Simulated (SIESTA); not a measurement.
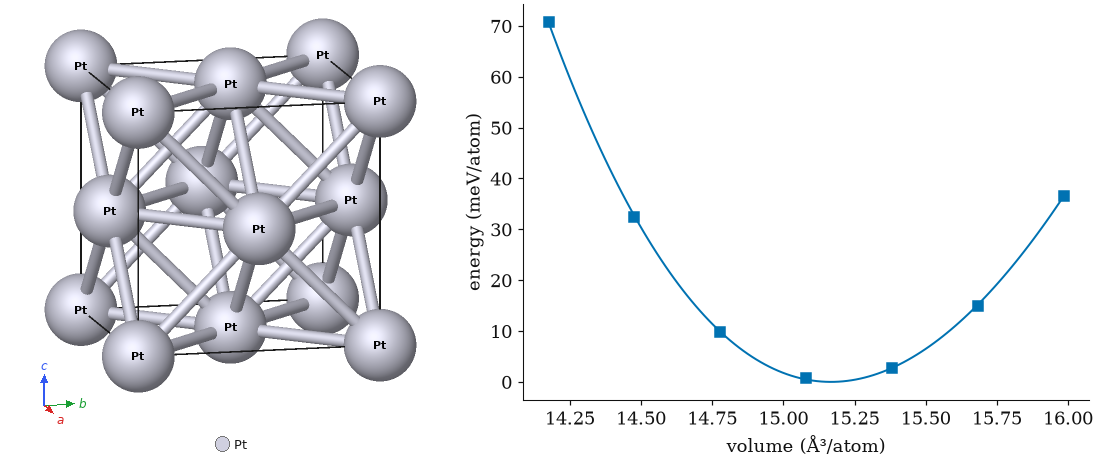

Plotted: energy against volume for Pt, space group Fm-3m (No. 225). The conventional cell is drawn beside the plot.

The given structure:
```yaml
crystal:
  lattice:
    - [0.00000, 1.96090, 1.96090]
    - [1.96090, 0.00000, 1.96090]
    - [1.96090, 1.96090, 0.00000]
  atoms:
    - { symbol: Pt, position: [0.00000, 0.00000, 0.00000] }
```

Method: DFT in numerical atomic orbitals with pseudopotentials, no spin polarisation; energies at scaled volumes of the given cell, shape and fractions fixed, counted from the fit's minimum, third-order Birch-Murnaghan fit (SIESTA 5.4.2). Level: PBEsol.

| setting | value |
| --- | --- |
| k mesh | 12×12×12 |
| occupations | Fermi–Dirac |
| smearing width | 0.05 eV |
| potentials | PseudoDojo 0.4 standard, converted to PSML, two zetas on semicore shells |
| program settings | basis DZP, mesh cutoff 800 Ry |

This calculation gives: equilibrium volume 15.17 Å³/atom and bulk modulus 299 GPa.

Now the level changes from PBEsol to LDA. How do these quantities change?

The equilibrium volume falls from 15.17 to 14.90 Å³/atom (−1.8 %) and the bulk modulus rises from 299 to 321 GPa (+7.4 %).

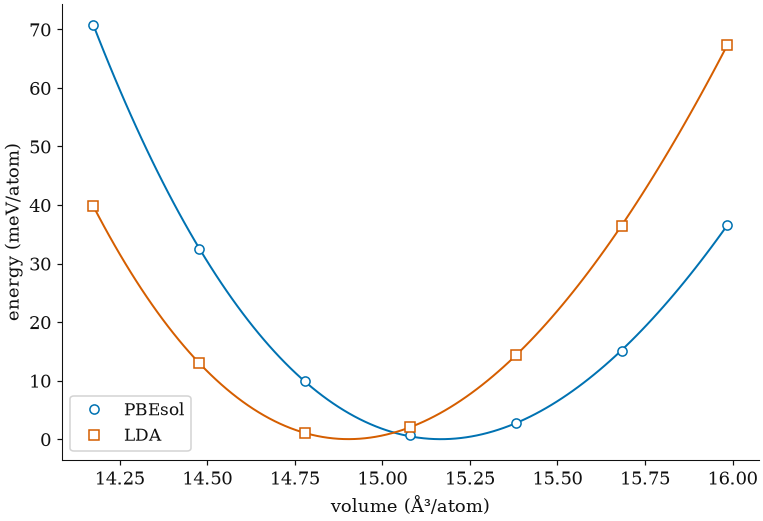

The two results together.

For both, limits of the calculation: mulliken charges mean little with such far-reaching orbitals; short basis over semicore shells; spin-orbit coupling left out, heavy elements.

V0 and the bulk modulus come from third-order Birch–Murnaghan fits.

Wall time of the runs: LDA single point (7 runs), 23 to 28 s each; PBEsol single point (7 runs), 34 to 51 s each; LDA equation of state, 2.9 min; PBEsol equation of state, 4.9 min. They ran on one thread of Intel Xeon 6975P-C (Granite Rapids) or Intel Xeon Platinum 8375C (Ice Lake). This isn't a like-for-like benchmark. The hosts were shared with other jobs.
